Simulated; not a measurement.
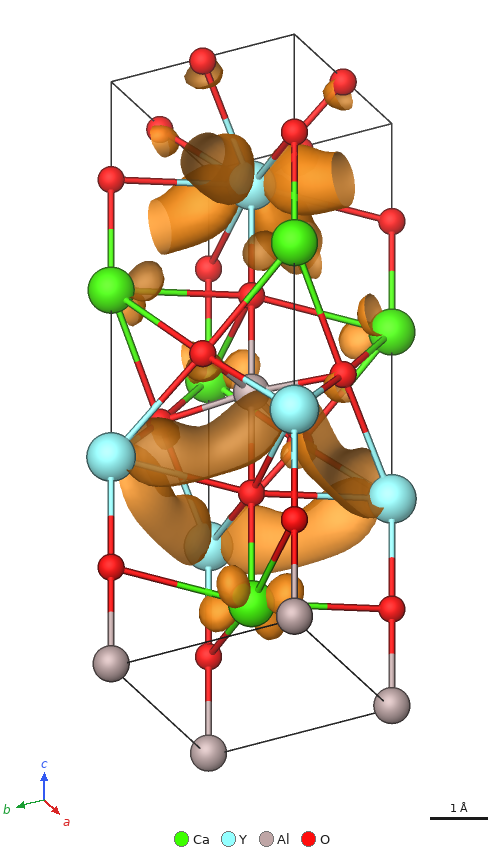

*CaYAlO4. Density of the Kohn–Sham states from +3.6 to +4.2 eV about the valence-band maximum (the bottom of the conduction band), scaled to one electron a cell: orange surface at 0.04 1/Å³, in the conventional cell seen at an oblique angle.*

Space group I4mm. The cell comes from a database of computed structures, not from a measurement.

Level of theory: DFT PBE, scalar-relativistic, plane waves, PAW.

Core electrons are frozen (PAW), so the fields are smoothed inside the atomic spheres.

Which atoms and orbitals make up these states?

Projected on a minimal set of atomic orbitals (Löwdin), they are Y 4d (85 %) and O 2p (10 %).
- In space (atomic cells sized by Bader volumes) the density divides as O about 45 %, Y about 40 %, Ca about 15 % and Al little. The two measures disagree here: the projection uses a minimal set of atomic orbitals, while the spatial cells share out diffuse density by volume.
- It nearly vanishes midway along the shortest Al–O contact.
- It nearly vanishes midway along the shortest O–Y contact.

Run time: 11 s on 2 threads of Arm Neoverse N1 (shared host), peak memory 0.4 GiB.
